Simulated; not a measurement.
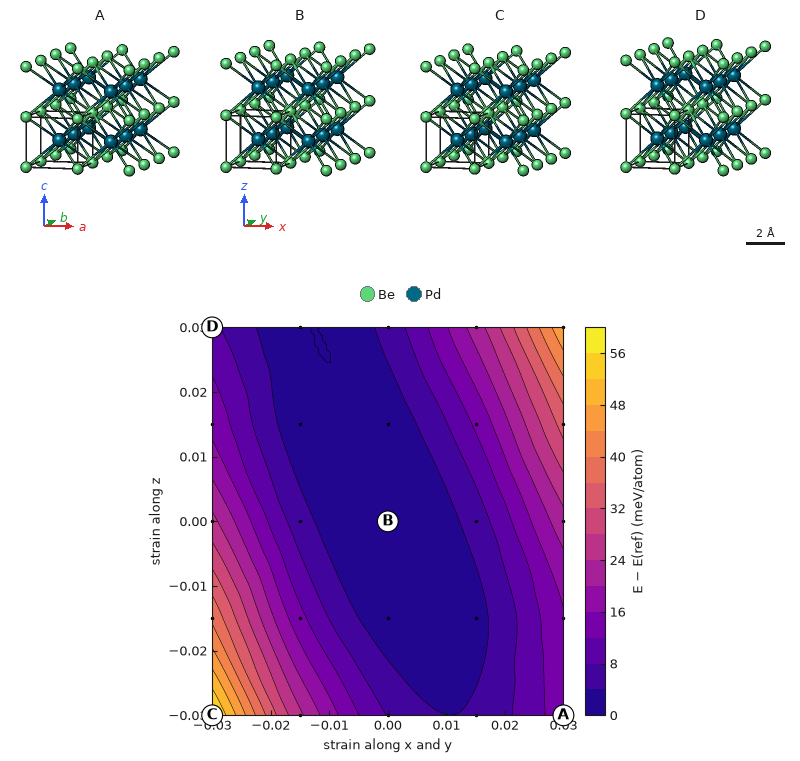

A crystal of BePd (Pm-3m): the cell is strained equally along x and y and separately along z, with the atoms kept at their fractional coordinates. x, y and z are the Cartesian axes of the input. The map is interpolated between the computed points (dots). The lettered frames are marked on it. The picture is a ball-and-stick view of the cell of the calculation, repeated 2 × 3 × 2 with one cell outlined, seen slightly off an axis.

Computed with an electronic-structure code, DFT r2SCAN, scalar-relativistic, plane waves, PAW. Settings: plane-wave cutoff 500 eV; k-point mesh 16 × 16 × 16; occupations gaussian; smearing width 0.15 eV; no spin polarisation. Energies (free energies at the smearing named) are counted from the cell as listed in its source, which wasn't relaxed.

Question: What does the map show?

Answer: In pairs of (strain along x and y; strain along z): the lowest computed point lies at (0.000, 0.000) (0.0 meV/atom), the highest at (−0.030, −0.030) (57.3 meV/atom). The valley is tilted: raising the in-plane strain is made harder by raising the strain along z (cross term 0.85 of the geometric mean of the two curvatures). Over the ranges scanned the energy rises more along the first axis, the in-plane strain. The pressure runs from −13.5 GPa at (0.030, 0.030) to 20.7 GPa at (−0.030, −0.030). The frames lie at A (0.030, −0.030): 14.1 meV/atom, B (0.000, 0.000): 0.0 meV/atom, C (−0.030, −0.030): 57.3 meV/atom, D (−0.030, 0.030): 8.8 meV/atom.

The computed points:

Rows: strain along x and y; columns: strain along z; values in meV/atom.

|  | −0.030 | −0.015 | 0.000 | 0.015 | 0.030 |
| --- | --- | --- | --- | --- | --- |
| −0.030 | 57.3 | 39.3 | 25.2 | 15.0 | 8.8 |
| −0.015 | 24.9 | 13.4 | 5.9 | 1.6 | 0.3 |
| 0.000 | 7.8 | 1.6 | 0.0 | 1.5 | 5.6 |
| 0.015 | 4.7 | 2.8 | 5.9 | 12.7 | 21.9 |
| 0.030 | 14.1 | 15.7 | 22.6 | 33.6 | 47.4 |

Run times: 25 of the runs behind this (r2SCAN single point; inputs of 2 atoms) needed 4.4 to 19 s of wall time each (median 14 s), on one thread of Arm Neoverse V2. Launch command: `dft run input.yaml --threads 1 --pin off --max-ram 2560MiB --backend cpu --events-out ev --progress --plain --runs-dir out`. The hosts were shared, so the times are rough. The program was a development build.
